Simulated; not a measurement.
Run report: WSi₂, band-structure calculation (part 2 of 2)

WSi₂ (slab, 12 atoms in the cell); DFT PBE, scalar-relativistic, plane waves, PAW, no spin polarisation; cutoff 420 eV, 11×8×1 k-mesh, Gaussian smearing of 0.1 eV. The structure derives from an entry of the Crystallography Open Database. It belongs to a series of runs on one base structure; here: bands of the relaxed slab.

Geometry of the input (Å; fractional positions):
```
3.2290  0.0000  0.0000
-1.6145  4.2519  0.0000
0.0000  0.0000  25.9492
Si 0.6881  0.3773  0.2835
Si 0.4365  0.8734  0.3258
W  0.1547  0.3096  0.3698
Si 0.8684  0.7363  0.4032
Si 0.5786  0.1574  0.4429
W  0.2931  0.5861  0.4830
Si 0.0051  0.0101  0.5198
Si 0.7191  0.4381  0.5584
W  0.4311  0.8621  0.5961
Si 0.1472  0.2940  0.6357
Si 0.8541  0.7080  0.6759
W  0.5729  0.1452  0.7051
```

**Output, continued**
```
--- Forces (eV/Å), atoms counted from 1 ---
  atom   1  Si     0.00003468     0.00089516    -0.00042103
  atom   2  Si    -0.00091903    -0.00442916    -0.00593046
  atom   3  W      0.00097715    -0.00694327    -0.00617287
  atom   4  Si     0.00026928    -0.00580126    -0.00227841
  atom   5  Si    -0.00028561     0.00325037     0.00409362
  atom   6  W      0.00004394     0.00239209     0.00839684
  atom   7  Si     0.00007607     0.00202468    -0.00110418
  atom   8  Si    -0.00015681     0.00479576    -0.00777388
  atom   9  W     -0.00026500    -0.00125786     0.00912645
  atom  10  Si     0.00004685     0.00194728    -0.00054652
  atom  11  Si     0.00020883    -0.00099906     0.00167090
  atom  12  W     -0.00002947     0.00413058     0.00106452
  max |Σ_I F_I| component: 1.25e-4 eV/Å
--- Band table (eV; the first three rows and the last of 45) ---
  k-point 0: bands = ["-68.7317", "-68.6916", "-68.6473", "-68.4739", "-33.2233", "-33.0744", "-32.9937", "-32.9825", "-32.9468", "-32.9410", "-32.9079", "-32.8868", "-32.8165", "-32.7798", "-32.7661", "-32.7325", "-8.3372", "-7.4651", "-6.2850", "-4.8417", "-3.5100", "-2.0787", "-1.3875", "-0.6815", "0.0143", "0.1216", "0.3404", "1.0932", "1.3090", "1.5623", "2.1452", "2.2221", "2.5979", "2.6766", "2.7099", "2.7768", "3.0909", "3.1615", "3.7050", "3.9279", "4.2988", "4.6466", "4.7533", "4.8679", "5.0087", "5.9276", "6.3431", "6.8364", "7.5302", "7.5413", "8.0402", "8.1434", "8.5084", "8.7065", "8.8901", "8.9735", "9.1559", "9.2772", "9.5596", "9.6345", "9.7962", "9.9966", "10.1718", "10.1890", "10.2860", "10.5457", "10.7028", "10.7071", "10.9444", "11.0978", "11.7626", "12.0149", "12.1702", "12.3647"]
  k-point 1: bands = ["-68.7317", "-68.6916", "-68.6473", "-68.4739", "-33.2232", "-33.0746", "-32.9951", "-32.9833", "-32.9470", "-32.9419", "-32.9080", "-32.8869", "-32.8165", "-32.7810", "-32.7661", "-32.7326", "-8.1901", "-7.3253", "-6.1576", "-4.7506", "-3.4755", "-2.5191", "-1.7669", "-1.1153", "-0.7021", "0.1123", "0.5441", "1.3390", "1.6207", "1.9888", "2.1944", "2.4063", "2.6892", "2.7057", "2.7454", "2.9087", "3.0285", "3.2156", "3.6856", "3.9707", "4.3654", "4.7667", "4.7867", "4.9034", "5.0672", "5.9391", "6.1235", "6.7474", "7.3185", "7.6035", "7.6617", "8.1053", "8.3191", "8.4403", "8.6473", "8.8407", "8.9955", "9.2878", "9.4185", "9.4455", "9.6306", "9.8812", "10.2389", "10.2614", "10.5824", "10.7782", "10.7792", "11.0587", "11.5075", "11.6341", "11.7426", "11.8813", "12.1053", "12.3654"]
  k-point 2: bands = ["-68.7316", "-68.6916", "-68.6472", "-68.4738", "-33.2229", "-33.0751", "-32.9985", "-32.9852", "-32.9477", "-32.9439", "-32.9083", "-32.8870", "-32.8166", "-32.7839", "-32.7661", "-32.7328", "-7.7599", "-6.9199", "-5.7972", "-4.5212", "-3.6940", "-3.4055", "-2.5145", "-1.6867", "-1.4889", "-0.0929", "0.7980", "1.4435", "1.8760", "2.0773", "2.5851", "2.7367", "2.7671", "2.8450", "2.9858", "3.0341", "3.2624", "3.3094", "3.8731", "4.0769", "4.5195", "4.6574", "4.8650", "4.9199", "5.1943", "5.5656", "5.9437", "6.7557", "7.0355", "7.2933", "7.3379", "7.7374", "7.9841", "8.1346", "8.3847", "8.7548", "9.1804", "9.2739", "9.3782", "9.8624", "9.8915", "10.0434", "10.3084", "10.5497", "10.5953", "10.9224", "11.2551", "11.2699", "11.3972", "11.7214", "12.0791", "12.1231", "12.3498", "12.5504"]
  k-point 44: bands = ["-68.7253", "-68.6849", "-68.6405", "-68.4671", "-33.2007", "-33.1022", "-33.0786", "-33.0514", "-32.9972", "-32.9767", "-32.9640", "-32.9279", "-32.9247", "-32.9221", "-32.7620", "-32.7448", "-5.3060", "-4.6824", "-4.0963", "-3.5727", "-3.4394", "-2.8842", "-2.0203", "-1.2786", "-0.8827", "-0.7009", "-0.2545", "0.0744", "0.4432", "0.9790", "1.1855", "1.7700", "1.9573", "2.1972", "2.5442", "2.5910", "2.6975", "2.8566", "3.2234", "3.3100", "3.4639", "3.9017", "4.2724", "4.6091", "4.8690", "6.0189", "6.4063", "6.6457", "6.9372", "7.3919", "7.7708", "7.8460", "8.0552", "8.1903", "8.3997", "8.6247", "8.8428", "8.9804", "9.1454", "9.5098", "9.5745", "9.8105", "9.8977", "10.4963", "10.6253", "10.9187", "11.2375", "11.5711", "11.6852", "12.0244", "12.5296", "12.6744", "12.9161", "13.1882"]
--- Löwdin populations: 12 sites ---
  site symbol       q [e]
     0     Si      4.0120
     1     Si      3.9303
     2      W     13.8323
     3     Si      3.9333
     4     Si      3.9456
     5      W     13.8473
     6     Si      3.9558
     7     Si      3.9645
     8      W     13.8261
     9     Si      3.9158
    10     Si      4.0348
    11      W     13.8115
  spilling = 0.011258 (of n_electrons = 88.000000)
```

**File populations.tsv**
```
# site	symbol	l	j	q
# orbitals = lowdin
# n_electrons = 88.000000
# spilling = 0.011258
0	Si	0_3S	-	1.644724
0	Si	1_3P	-	2.367305
1	Si	0_3S	-	1.303432
1	Si	1_3P	-	2.626858
2	W	0_5S	-	1.947020
2	W	0_6S	-	0.539774
2	W	1_5P	-	5.985329
2	W	2_5D	-	5.360150
3	Si	0_3S	-	1.196704
3	Si	1_3P	-	2.736621
4	Si	0_3S	-	1.199293
4	Si	1_3P	-	2.746259
5	W	0_5S	-	1.945304
5	W	0_6S	-	0.535282
5	W	1_5P	-	5.986517
5	W	2_5D	-	5.380209
6	Si	0_3S	-	1.203517
6	Si	1_3P	-	2.752270
7	Si	0_3S	-	1.212796
7	Si	1_3P	-	2.751684
8	W	0_5S	-	1.946301
8	W	0_6S	-	0.539966
8	W	1_5P	-	5.987156
8	W	2_5D	-	5.352692
9	Si	0_3S	-	1.180501
9	Si	1_3P	-	2.735338
10	Si	0_3S	-	1.278733
10	Si	1_3P	-	2.756041
11	W	0_5S	-	1.962688
11	W	0_6S	-	0.643087
11	W	1_5P	-	5.973010
11	W	2_5D	-	5.232694
```

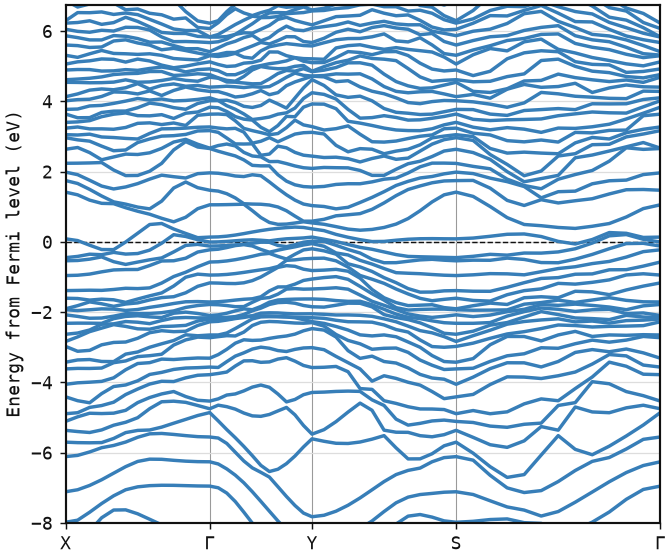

Band structure along X–Γ–Y–S–Γ, with energies from the Fermi level. Bands cross the Fermi level: a metal at this level of theory.

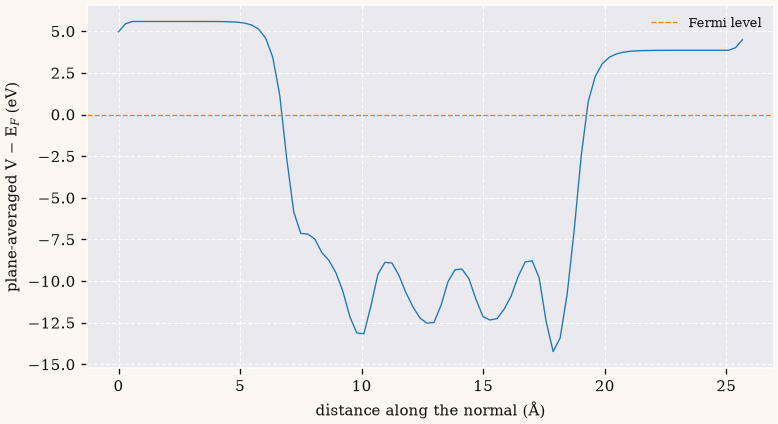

Plane average of the electrostatic potential energy of an electron across the cell, from the Fermi level. The vacuum level lies 3.86 eV above the Fermi level on the upper side and 5.59 eV on the lower.

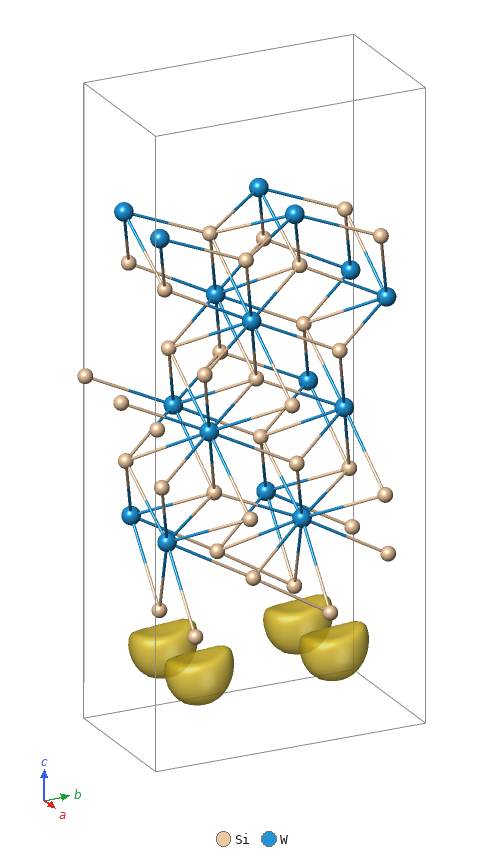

Isosurface of the ELF at 0.9 (yellow), seen slightly off an axis. Only the valence region is drawn (cores and ρ < 0.01 e/Å³ removed). Sticks mark near contacts. Counts are for one cell; the picture repeats the cell along the surface.  Values along some short contacts: Si–W (2.50 Å): the ELF is about 0.50 at the midpoint. The plotted fields are those of the smooth pseudo-waves, so they aren't physical inside the PAW spheres.

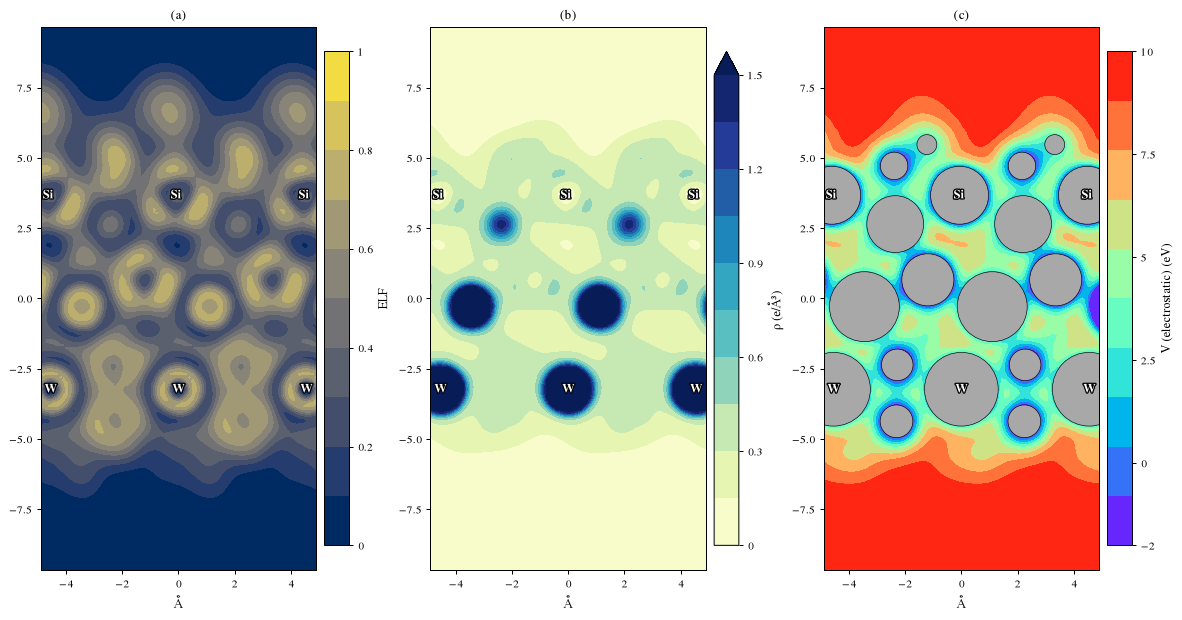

(a) electron localisation function; (b) valence pseudo-density; (c) electrostatic potential energy of an electron on the (100) plane of the calculation cell, a cut from vacuum to vacuum. Grey discs, where drawn, cover atomic cores. Atoms in the plane: W and Si. The density dies away to nearly zero in the vacuum. The strong features right at W lie inside the PAW spheres (semicore, d or f shells) and say nothing about bonding.

Time and hardware: a run of the PBE single point behind this (12 atoms in its input) took 87 s on 2 threads of Intel Xeon 6975P-C (Granite Rapids), with a peak memory of 1.5 GiB. The command was `dft run input.yaml --threads 2 --pin off --max-ram 5632MiB --backend cpu --events-out ev --progress --plain --runs-dir out`. The host was shared, so the time is rough. The program was a development build.
